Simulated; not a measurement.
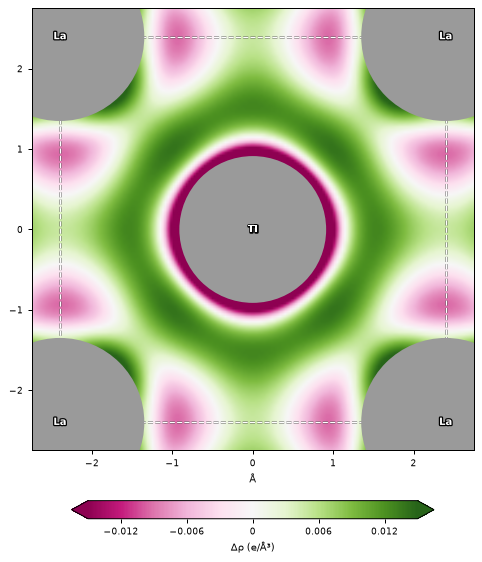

The picture shows: LaTl3. Deformation density (self-consistent density less superposed neutral spherical atoms): a map on the (100) plane of the conventional cell, with grey discs over the atomic cores. Cores are masked to 1.0 Å (La) and 0.9 Å (Tl).

Space group Pm-3m; the calculation finds a residual pressure of about 3 GPa at this fixed cell.

The calculation used DFT PBE, scalar-relativistic, plane waves, PAW.

Core electrons are frozen (PAW), so the fields are smoothed inside the atomic spheres.

### Read the map: where is density gained and where lost?

La–Tl (3.39 Å): Δρ is +0.010 e/Å³ at the midpoint.
- Tl–Tl (3.39 Å): Δρ is +0.013 e/Å³ at the midpoint (this contact isn't in the plane drawn).
- Over the whole cell, outside the masked cores, the largest gain, 0.018 e/Å³, lies 1.7 Å from a thallium nucleus, and the largest loss lies at the edge of the masked core of Tl.
- The rearranged charge, half the integral of |Δρ|, is about 0.16 e an atom.

The run took 31 s on 1 thread of Arm Neoverse N1, on a shared host, peak memory 0.41 GiB.
